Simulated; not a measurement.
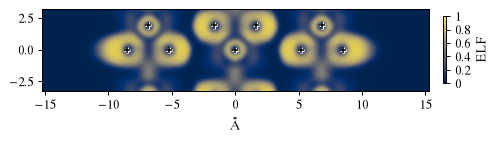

The electron localisation function on a plane through atoms (crosses mark nuclei in the plane).

Theory: DFT r2SCAN, scalar-relativistic, plane waves, PAW.

Candidates:
A. Ag, a = 2.90 Å, b = 2.90 Å, c = 4.75 Å, α = 90.00°, β = 90.00°, γ = 120.00°. Space group P6₃/mmc.
B. WSe2, a = 3.31 Å, b = 3.31 Å, c = 29.80 Å, α = 90.00°, β = 90.00°, γ = 120.00°. Space group P-6m2; a cell that goes back to a database of computed crystals (as listed there, or changed since), not necessarily the ambient phase.
C. TiAl2, a = 5.59 Å, b = 5.59 Å, c = 6.35 Å, α = 102.47°, β = 102.47°, γ = 91.21°. Space group Cmmm; computed without spin polarisation.

### Which candidate gave the map?

Candidate B: WSe2 on the (110) plane of the conventional cell, which holds W and Se. W–Se (2.53 Å): the ELF is about 0.55 at the midpoint.

Cost: 3 timed runs behind this (inputs of 2 to 12 atoms) took 33 s to 2.6 min of wall time each, on 2 threads of Intel Xeon Platinum 8259CL (Skylake/Cascade Lake) or virtual AMD Turin (Zen 5). The hosts were shared, and the program was a development build.
